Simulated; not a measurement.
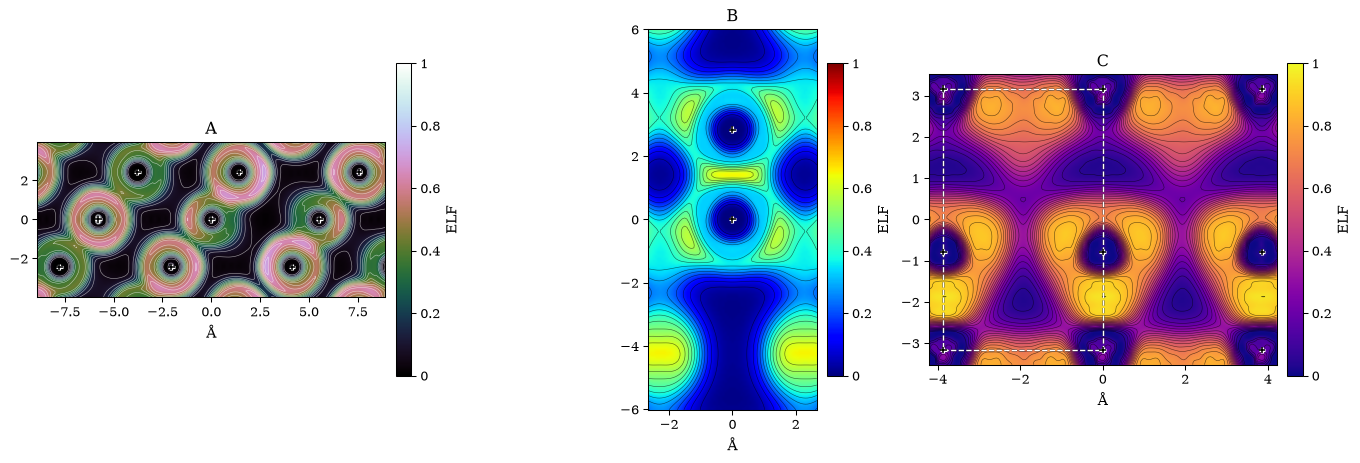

The ELF of 3 systems, each on a plane through atoms (crosses mark nuclei in the plane).

Computed with an electronic-structure code, DFT PBEsol, scalar-relativistic, plane waves, PAW.

System 1: Sn, the (010) plane of the calculation cell. Space group Fd-3m.

System 2: Ge$_{2}$Sb$_{2}$Te$_{5}$, the (110) plane of the conventional cell. Space group P-3m1; a structure from a database of computed crystals, not necessarily the ambient phase.

System 3: AlP, the (010) plane of the conventional cell. Space group P6₃mc; a structure from a database of computed crystals, not necessarily the ambient phase.

```cif
data_structure
_symmetry_space_group_name_H-M 'P 1'
_symmetry_Int_Tables_number 1
_cell_length_a 3.8617
_cell_length_b 3.8617
_cell_length_c 6.3396
_cell_angle_alpha 90.000
_cell_angle_beta 90.000
_cell_angle_gamma 120.000
_cell_volume 81.87
loop_
_atom_site_label
_atom_site_type_symbol
_atom_site_fract_x
_atom_site_fract_y
_atom_site_fract_z
_atom_site_occupancy
Al1 Al 0.33333 0.66667 0.00009 1
Al2 Al 0.66667 0.33333 0.50009 1
P1 P 0.33333 0.66667 0.37491 1
P2 P 0.66667 0.33333 0.87491 1
```

Which map belongs to which system?

Answer. Panel A is system 2, Ge$_{2}$Sb$_{2}$Te$_{5}$: the plane holds Ge, Sb and Te. Ge–Te (2.81 Å): the ELF peaks at about 0.70 in the valence shell of Te, 1.3 Å from its nucleus, and is about 0.70 at the midpoint. Panel B is system 1, Sn: the plane holds Sn. Sn–Sn (2.83 Å): the ELF peaks at about 0.65 between the atoms. Panel C is system 3, AlP: the plane holds Al and P. Al–P (2.38 Å): the ELF peaks at about 0.95 between the atoms, as expected for a shared electron pair.

Wall times: PBEsol single point (6 atoms), 39 s on 2 threads; PBEsol cell relaxation (2 runs, 4 to 9 atoms), 9.2 s to 3.3 min each on 2 to 4 threads. They ran on various Arm Neoverse and Intel Xeon processors. Launch command of the longest: `dft run input.yaml --threads 2 --pin off --max-ram 5120MiB --backend cpu --events-out ev --progress --plain --runs-dir out`. The times give a sense of scale, and aren't a controlled comparison. The hosts were shared, so the times are rough. The program was a development build.
